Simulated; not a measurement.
**A series of single points on HfO2**

System: HfO2 (I4/mmm, 3 atoms in the cell).
Method: DFT r2SCAN, scalar-relativistic, plane waves, PAW, no spin polarisation.

The 5 runs differ only in the geometry, by a strain of the cell at fixed fractional positions. Against run 3, the strain is εxx = η and εyy = η. The structure derives from an entry of the Crystallography Open Database.

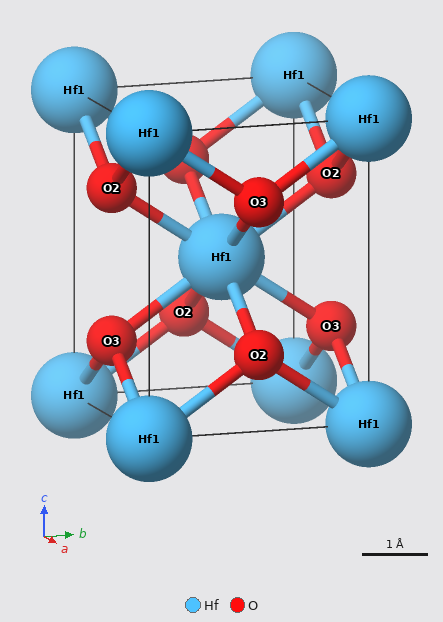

Figure 1. The structure of run 3 (ball-and-stick view of the cell 2 times as large as that of the calculation, set on its symmetry axes, seen slightly off an axis; atoms are numbered from 1 in the order of the input).

**Input of run 3**
```yaml
crystal:
  lattice:
    - [0.0, 2.5575, 2.429625]
    - [2.5575, 0.0, 2.429625]
    - [2.5575, 2.5575, 0.0]
  atoms:
    - { symbol: Hf, position: [0.0, 0.0, 0.0] }
    - { symbol: O, position: [0.25, 0.25, 0.25] }
    - { symbol: O, position: [0.75, 0.75, 0.75] }
basis:
  ecutwfc: 500
kpoints:
  mp_grid: { grid: [8, 8, 8] }
hamiltonian:
  xc: r2scan
scf:
  occupations: { method: gaussian, width: 0.05 }
output:
  forces: true
  stress: true
  eigenvalues: true
```

Command:
```bash
dft run input.yaml --threads 1 --pin off --max-ram 2560MiB --backend cpu --events-out ev --progress --plain --runs-dir out
```

Lattice vectors (Å) and fractional positions of run 3:
```
   0.000000    2.557500    2.429625
   2.557500    0.000000    2.429625
   2.557500    2.557500    0.000000
Hf  0.000000  0.000000  0.000000
O   0.250000  0.250000  0.250000
O   0.750000  0.750000  0.750000
```

Run 4 differs from it as follows:
```diff
-    - [0.0, 2.5575, 2.429625]
-    - [2.5575, 0.0, 2.429625]
-    - [2.5575, 2.5575, 0.0]
+    - [0.0, 2.6214375, 2.429625]
+    - [2.6214375, 0.0, 2.429625]
+    - [2.6214375, 2.6214375, 0.0]
```

**Results, with one run withheld**

| run | strain parameter η (%) | free energy per atom, from the lowest run given (meV) | pressure (GPa) | gap on the mesh (eV) |
| --- | --- | --- | --- | --- |
| 1 | −5.0000 | 112.42 | 41.94 | 4.61 |
| 2 | −2.5000 | 20.52 | 21.46 | 4.21 |
| 3 | 0.0000 | 0.00 | 5.17 | 3.76 |
| 4 | 2.5000 | ? | ? | ? |
| 5 | 5.0000 | 130.07 | −17.73 | 2.92 |

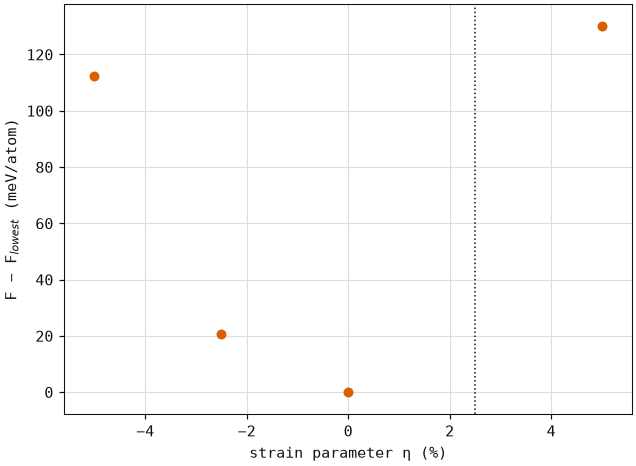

Figure 2. Free energy per atom of the runs given; the dotted line marks run 4.

What should run 4 give?

A quadratic polynomial in the coordinate, fitted to the 4 runs given, misses them by at most 3.13 meV per atom. With x = η + 0.6250, it reads F = −1.623 − 4.2386 x + 4.928 x² (meV per atom). At run 4 it gives 33.26 meV per atom, and the run itself gives 39.72. The fit has its minimum at η = −0.1949 %. The gap on the mesh goes, without turning, from 4.61 eV in run 1 to 2.92 eV in run 5; run 4 has 3.33 eV. These are gaps of this functional on this mesh, which can miss the band edges; they aren't the measured gap.

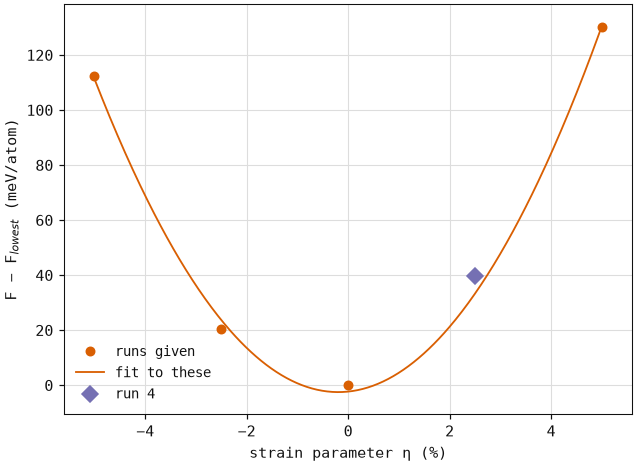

Figure 3. The fit and the withheld run.

**Output, shortened to warnings, some set-up lines, iterations and results (run 4)**
```
Basis set: ecut = 500 eV, 869 PW (Γ), exchange–correlation on 108×108×120 points (64 copies of the dense FFT grid, shifted against one another)
Symmetry: 16 space group operations
k-points: 59 of 512
Initial density: superposition of atomic densities (neutral atoms: chi_scale 0, normalization atom), corrected by the library's trained network
[...]
SCF iter   1: F=—  HF=-16875.919163 eV  |F-HF|=—  |Δ(HF+E_count)|=         —  Δρ=1.23e-2  dr2=4.93e-2  dr2_τ=2.22e-1  ethr=1.77e-3  ⟨swp⟩=4.7  Hψ=5009  notcnv=0
SCF iter   2: F=—  HF=-16875.974913 eV  |F-HF|=—  |Δ(HF+E_count)|=   5.58e-2  Δρ=6.88e-3  dr2=5.40e-3  dr2_τ=3.23e-3  ethr=1.30e-4  ⟨swp⟩=2.1  Hψ=3190  notcnv=0
SCF iter   3: F=—  HF=-16875.974820 eV  |F-HF|=—  |Δ(HF+E_count)|=   9.31e-5  Δρ=2.50e-3  dr2=1.16e-3  dr2_τ=1.54e-4  ethr=1.42e-5  ⟨swp⟩=2.0  Hψ=2362  notcnv=0
SCF iter   4: F=—  HF=-16875.975202 eV  |F-HF|=—  |Δ(HF+E_count)|=   3.82e-4  Δρ=1.53e-3  dr2=4.63e-4  dr2_τ=1.02e-4  ethr=3.06e-6  ⟨swp⟩=2.0  Hψ=2420  notcnv=0
SCF iter   5: F=—  HF=-16875.975040 eV  |F-HF|=—  |Δ(HF+E_count)|=   1.62e-4  Δρ=2.80e-4  dr2=2.12e-5  dr2_τ=1.96e-6  ethr=1.22e-6  ⟨swp⟩=2.0  Hψ=2199  notcnv=0
SCF iter   6: F=—  HF=-16875.975035 eV  |F-HF|=—  |Δ(HF+E_count)|=   5.62e-6  Δρ=7.92e-5  dr2=1.87e-6  dr2_τ=2.15e-7  ethr=5.57e-8  ⟨swp⟩=2.0  Hψ=2419  notcnv=0
SCF iter   7: F=-16875.975034 eV  HF=-16875.975034 eV  |F-HF|=3.13e-8  |Δ(HF+E_count)|=   1.66e-7  Δρ=1.82e-5  dr2=7.54e-8  dr2_τ=5.21e-9  ethr=2.63e-10  ⟨swp⟩=3.1  Hψ=5536  …
SCF 1 converged in 7 iterations: F = -16875.975034 eV  dr2 = 7.54e-8
SCF converged after 7 iterations
Free energy (F): -16875.975034 eV
Harris-Foulkes:  -16875.975034 eV  (|F-HF|=3.13e-8)
Internal energy: -16875.975034 eV  (E = F + TS)
E sigma→0 (E₀):  -16875.975034 eV
Fermi energy:    17.488122 eV
--- Per-component energies (eV) ---
  E_band       = 5.240730
  E_kinetic    = 771.944119
  E_local      = -5802.363666  (includes V_loc(G=0)·N_el)
  E_nonlocal   = -1153.028614
  E_hartree    = 2656.491618
  E_xc         = -430.258128
  E_vxc        = -504.190823  (∫ρ·V_xc dr)
  E_paw        = -7270.297944  (= ΣΔE_a)
  E_vpaw       = 1352.343330  (= ΣTr[D̂ρ^β])
  E_aug_tail   = 0.002114  (compensation charges beyond the density's cutoff)
  E_vtau       = 27.546851  (kinetic-family band-sum trace: ∫τ·v_τ [+ j·A + Jᵃ·Aᵃ] dr)
  E_ewald      = -5648.722174
  E_core_change = 0.257640  (= ΣΔE_core)
  E_smearing   = -0.000000  (= −TS)
  E_closure    = -0.000000  (closes the sum)
  Σ components = -16875.975034   (vs F -16875.975034, Δ=0.00e0)
--- Forces (eV/Å), atoms counted from 1 ---
  atom   1  Hf     0.00000000     0.00000000     0.00000000
  atom   2  O     -0.00000000     0.00000000     0.00000000
  atom   3  O      0.00000000     0.00000000     0.00000000
  max |Σ_I F_I| component: 2.52e-29 eV/Å
--- Stress (GPa, compression-positive) ---
      -19.630495       0.000000       0.000000
        0.000000     -19.630495       0.000000
        0.000000       0.000000      16.216208
  P = ⅓ Tr σ = -7.6816 GPa (-76.816 kbar)
```

Notes: Spin–orbit coupling is left out, which matters for Hf.

Cost: 5 timed runs behind this (r2SCAN single point; inputs of 3 atoms) needed 3.6 to 6.6 s of wall time each (median 6 s), on one thread of Arm Neoverse V1. The hosts were shared with other jobs. The program was a development build.
